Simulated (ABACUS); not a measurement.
**Run report: Tm, geometry relaxation (part 1 of 2)**

System: Tm (P6₃/mmc, 2 atoms in the cell).
Method: Kohn-Sham DFT of a periodic cell, PBE, PseudoDojo NC SR 0.4.1 PBE standard, lanthanides 3+ (f in core), no spin polarisation (ABACUS 3.10.1).

The structure derives from an entry of the Crystallography Open Database. It belongs to a series of runs on one base structure; here: strain_along_c = 0.03.

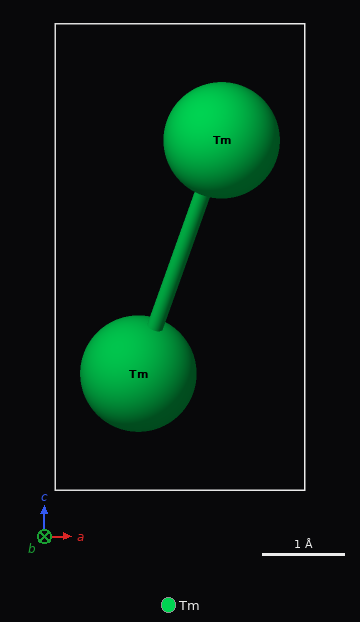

*The starting structure (ball-and-stick view of the cell of the calculation, along the b axis).*

Near neighbours in the crystal (not all of them lie inside the picture): Tm has 12 Tm at 3.51 to 3.54 Å.

### Key numbers

```tsv
quantity	value
outcome	converged
space group (tolerance 0.01 Å)	P6₃/mmc (194)
electrons treated	22
free energy	−2495.8166 eV
Fermi energy	9.875 eV
gap on the k-point mesh	none (metallic)
pressure	−1.86 GPa
final volume	62.00 Å³
largest force (length of the vector)	under 0.001 eV/Å
hardware	4 threads of Intel Xeon @ 2.50GHz (Skylake/Cascade Lake), 12 GiB of memory available, shared host
```

### Remarks

Points of doubt noted for this run: f electrons in core.

### The input
```python
"""Relaxation by an ASE optimiser with ABACUS as a small file-based calculator."""
import re
import subprocess
import numpy as np
from ase.calculators.calculator import Calculator, all_changes
from ase.io import read
from ase.optimize import LBFGS
from ase.stress import full_3x3_to_voigt_6_stress
from ase.units import Bohr, GPa

atoms = read("POSCAR")
atoms = atoms[(-atoms.numbers).argsort(kind="stable")]  # ABACUS lists atoms element by element
pseudo = {'Tm': 'Tm.upf'}
orbital = {}
magmoms = None
kmesh = [6, 6, 4]
params = {
    'suffix': 'Tm',
    'calculation': 'scf',
    'basis_type': 'pw',
    'pseudo_dir': './',
    'symmetry': 1,
    'dft_functional': 'pbe',
    'ecutwfc': 50,
    'pseudo_rcut': 10,
    'nspin': 1,
    'nbands': 15,
    'ks_solver': 'dav',
    'smearing_method': 'fd',
    'smearing_sigma': 0.00367493,
    'scf_thr': 1e-08,
    'scf_nmax': 100,
    'mixing_type': 'broyden',
    'mixing_beta': 0.7,
    'cal_force': 1,
    'cal_stress': 1,
    'kpar': 4,
}


def write_input(atoms):
    symbols = atoms.get_chemical_symbols()
    elements = list(dict.fromkeys(symbols))
    lines = ["ATOMIC_SPECIES"] + [f"{e} {atoms.get_masses()[symbols.index(e)]:.4f} {pseudo[e]}" for e in elements]
    if orbital:
        lines += ["", "NUMERICAL_ORBITAL"] + [orbital[e] for e in elements]
    lines += ["", "LATTICE_CONSTANT", f"{1 / Bohr:.10f}", "", "LATTICE_VECTORS"]
    lines += [" ".join(f"{x:.10f}" for x in v) for v in atoms.cell]
    lines += ["", "ATOMIC_POSITIONS", "Direct"]
    for e in elements:
        lines += ["", e, "0.0", str(symbols.count(e))]
        for i, p in enumerate(atoms.get_scaled_positions(wrap=False)):
            if symbols[i] == e:
                mag = "" if magmoms is None else " mag " + " ".join(str(x) for x in (magmoms[i] if isinstance(magmoms[i], list) else [magmoms[i]]))
                lines.append(" ".join(f"{x:.10f}" for x in p) + " 1 1 1" + mag)
    open("STRU", "w").write("\n".join(lines) + "\n")
    open("KPT", "w").write("K_POINTS\n0\nGamma\n%d %d %d 0 0 0\n" % tuple(kmesh))
    open("INPUT", "w").write("INPUT_PARAMETERS\n" + "".join(f"{k:<20s}{v}\n" for k, v in params.items()))


class Abacus(Calculator):
    implemented_properties = ["energy", "free_energy", "forces", "stress"]

    def calculate(self, atoms=None, properties=("energy",), system_changes=all_changes):
        super().calculate(atoms, properties, system_changes)
        write_input(self.atoms)
        subprocess.run(['mpirun', '-np', '4', 'abacus'], check=True)
        log = open("OUT.Tm/running_scf.log").read()
        if "charge density convergence is achieved" not in log:
            raise RuntimeError("SCF not converged")
        rows = lambda title, n: np.array([l.split()[-3:] for l in log.split(title)[-1].split("\n")[2:2 + n]], float)
        energy = float(re.findall(r"FINAL_ETOT_IS (\S+)", log)[-1])
        stress = -rows("TOTAL-STRESS", 3) / 10 * GPa  # ABACUS prints kbar, compression positive
        self.results = dict(energy=energy, free_energy=energy, forces=rows("TOTAL-FORCE", len(self.atoms)), stress=full_3x3_to_voigt_6_stress(stress))


atoms.calc = Abacus()
opt = LBFGS(atoms, logfile="opt.log", trajectory="relax.traj")
print("optimiser converged:", opt.run(fmax=0.02, steps=60))
```

### File POSCAR
```
Tm
1.0
    3.5375000000      0.0000000000      0.0000000000
   -1.7687500000      3.0635648659      0.0000000000
    0.0000000000      0.0000000000      5.7212380000
Tm
2
Direct
    0.6666666667      0.3333333333      0.7500000000
    0.3333333333      0.6666666667      0.2500000000
```

### File INPUT
```
INPUT_PARAMETERS
suffix              Tm
calculation         scf
basis_type          pw
pseudo_dir          ./
symmetry            1
dft_functional      pbe
ecutwfc             50
pseudo_rcut         10
nspin               1
nbands              15
ks_solver           dav
smearing_method     fd
smearing_sigma      0.00367493
scf_thr             1e-08
scf_nmax            100
mixing_type         broyden
mixing_beta         0.7
cal_force           1
cal_stress          1
kpar                4
```

### File STRU
```
ATOMIC_SPECIES
Tm 168.9342 Tm.upf

LATTICE_CONSTANT
1.8897261258

LATTICE_VECTORS
3.5375000000 0.0000000000 0.0000000000
-1.7687500000 3.0635648659 0.0000000000
0.0000000000 0.0000000000 5.7212380000

ATOMIC_POSITIONS
Direct

Tm
0.0
2
0.6666666667 0.3333333333 0.7500000000 1 1 1
0.3333333333 0.6666666667 0.2500000000 1 1 1
```

### File KPT
```
K_POINTS
0
Gamma
6 6 4 0 0 0
```

Command:
```bash
OMP_NUM_THREADS=1 python run_abacus.py > log
```

### What the program printed
```
ABACUS v3.10.1

               Atomic-orbital Based Ab-initio Computation at UStc

 ------------------------------------------------------------------------------------

 READING GENERAL INFORMATION
                           global_out_dir = OUT.Tm/
                           global_in_card = INPUT
                               pseudo_dir = ./
                              orbital_dir =
                                    DSIZE = 4
                                    GSIZE = 1

 READING UNITCELL INFORMATION
                                    ntype = 1
                  lattice constant (Bohr) = 1.88973
              lattice constant (Angstrom) = 1

 READING ATOM TYPE 1
                               atom label = Tm
                      L=0, number of zeta = 1
                      L=1, number of zeta = 1
                      L=2, number of zeta = 1
             number of atom for this type = 2

                        TOTAL ATOM NUMBER = 2
DIRECT COORDINATES
    atom                   x                   y                   z     mag                  vx                  vy                  vz
taud_Tm1            0.6666666667        0.3333333333        0.7500000000  0.0000        0.0000000000        0.0000000000        0.0000000000
taud_Tm2            0.3333333333        0.6666666667        0.2500000000  0.0000        0.0000000000        0.0000000000        0.0000000000

                          Volume (Bohr^3) = 418.418
                             Volume (A^3) = 62.003

 Lattice vectors: (Cartesian coordinate: in unit of a_0)
              +3.5375                  +0                  +0
             -1.76875            +3.06356                  +0
                   +0                  +0            +5.72124
 Reciprocal vectors: (Cartesian coordinate: in unit of 2 pi/a_0)
            +0.282686           +0.163209                  -0
                   -0           +0.326417                  -0
                   +0                  -0           +0.174787
 The esolver type has been set to : ksdft_pw

                PAO radial cut off (Bohr) = 10

 Read in pseudopotential file is Tm.upf
                     pseudopotential type = NC
          exchange-correlation functional = PBE
                 nonlocal core correction = 1
                        valence electrons = 11
                                     lmax = 3
                           number of zeta = 4
                     number of projectors = 7
                           L of projector = 0
                           L of projector = 0
                           L of projector = 1
                           L of projector = 1
                           L of projector = 2
                           L of projector = 2
                           L of projector = 3
     initial pseudo atomic orbital number = 20

 SETUP THE ELECTRONS NUMBER
            electron number of element Tm = 11
      total electron number of element Tm = 22
            AUTOSET number of electrons:  = 22
                           occupied bands = 11
                                   NBANDS = 15
                                   NLOCAL = 18

 SETUP THE PLANE WAVE BASIS
 energy cutoff for charge/potential (unit:Ry) = 200
            fft grid for charge/potential = [ 32, 32, 50 ]
                        fft grid division = [ 1, 1, 1 ]
        big fft grid for charge/potential = [ 32, 32, 50 ]
                                     nbxx = 51200
                                     nrxx = 51200

 SETUP PLANE WAVES FOR CHARGE/POTENTIAL
                    number of plane waves = 19933
                         number of sticks = 613

 PARALLEL PW FOR CHARGE/POTENTIAL
     PROC   COLUMNS(POT)             PW
        1            613          19933
 --------------- sum -------------------
        1            613          19933
                            number of |g| = 1008
                                  max |g| = 18.0895
                                  min |g| = 0

----------- Double Check Mixing Parameters Begin ------------
mixing_type: broyden
mixing_beta: 0.7
mixing_gg0: 1
mixing_gg0_min: 0.1
mixing_ndim: 8
----------- Double Check Mixing Parameters End ------------

 LATTICE VECTORS: (CARTESIAN COORDINATE: IN UNIT OF A0)
              +3.5375                  +0                  +0
             -1.76875            +3.06356                  +0
                   +0                  +0            +5.72124
                       right hand lattice = 1
                                   NORM_A = 3.5375
                                   NORM_B = 3.5375
                                   NORM_C = 5.72124
                           ALPHA (DEGREE) = 90
                           BETA  (DEGREE) = 90
                           GAMMA (DEGREE) = 120

 The lattice vectors have been changed (STRU_SIMPLE.cif)

(for optimal symmetric configuration:)
                             BRAVAIS TYPE = 4
                     BRAVAIS LATTICE NAME = 04. Hexagonal cell
                                    ibrav = 4
                                    IBRAV = 4
                                  BRAVAIS = HEXAGONAL CELL
                       LATTICE CONSTANT A = 3.5375
                                C/A RATIO = 1.61731
Original cell was already a primitive cell.
                        ROTATION MATRICES = 24
              PURE POINT GROUP OPERATIONS = 12
                   SPACE GROUP OPERATIONS = 24
                                       C2 = 3
                                       C3 = 2
                                       C4 = 0
                                       C6 = 0
                                       S1 = 3
                                       S3 = 0
                                       S4 = 0
                                       S6 = 2
                              POINT GROUP = D_3d
                                       C2 = 7
                                       C3 = 2
                                       C4 = 0
                                       C6 = 2
                                       S1 = 7
                                       S3 = 2
                                       S4 = 0
                                       S6 = 2
               POINT GROUP IN SPACE GROUP = D_6h

 SETUP K-POINTS
                                    nspin = 1
                   Input type of k points = Monkhorst-Pack(Gamma)
                                   nkstot = 144
                       right hand lattice = 1
(for reciprocal lattice: )
                             BRAVAIS TYPE = 4
                     BRAVAIS LATTICE NAME = 04. Hexagonal cell
                                    ibrav = 4
                       right hand lattice = 1
(for k-lattice: )
                             BRAVAIS TYPE = 4
                     BRAVAIS LATTICE NAME = 04. Hexagonal cell
                                    ibrav = 4
                       right hand lattice = 1
                        ROTATION MATRICES = 24
                               nkstot_ibz = 21
K-POINTS REDUCTION ACCORDING TO SYMMETRY
     IBZ    DIRECT_X    DIRECT_Y    DIRECT_Z  WEIGHT  ibz2bz
       1  0.00000000  0.00000000  0.00000000  0.0069       0
       2 -0.16666667  0.16666667  0.00000000  0.0417       1
       3 -0.33333333  0.33333333  0.00000000  0.0417       2
       4  0.50000000  0.50000000  0.00000000  0.0208       3
       5 -0.16666667  0.33333333  0.00000000  0.0417       7
       6  0.50000000  0.33333333  0.00000000  0.0833       8
       7  0.33333333  0.33333333  0.00000000  0.0139      14
       8  0.00000000  0.00000000  0.25000000  0.0139      36
       9 -0.16666667  0.16666667  0.25000000  0.0833      37
      10 -0.33333333  0.33333333  0.25000000  0.0833      38
      11  0.50000000  0.50000000  0.25000000  0.0417      39
      12 -0.16666667  0.33333333  0.25000000  0.0833      43
      13  0.50000000  0.33333333  0.25000000  0.1667      44
      14  0.33333333  0.33333333  0.25000000  0.0278      50
      15  0.00000000  0.00000000  0.50000000  0.0069      72
      16 -0.16666667  0.16666667  0.50000000  0.0417      73
      17 -0.33333333  0.33333333  0.50000000  0.0417      74
      18  0.50000000  0.50000000  0.50000000  0.0208      75
      19 -0.16666667  0.33333333  0.50000000  0.0417      79
      20  0.50000000  0.33333333  0.50000000  0.0833      80
      21  0.33333333  0.33333333  0.50000000  0.0139      86

                               nkstot now = 21
[... K-POINTS DIRECT COORDINATES: 21 rows ...]

           k-point number in this process = 6
       minimum distributed K point number = 5
[... stars of the k points ...]

[... K-POINTS CARTESIAN COORDINATES: 6 rows ...]

[... K-POINTS DIRECT COORDINATES: 6 rows ...]

 SETUP PLANE WAVES FOR WAVE FUNCTIONS
     energy cutoff for wavefunc (unit:Ry) = 50
              fft grid for wave functions = [ 32, 32, 50 ]
                    number of plane waves = 3669
                         number of sticks = 199
```
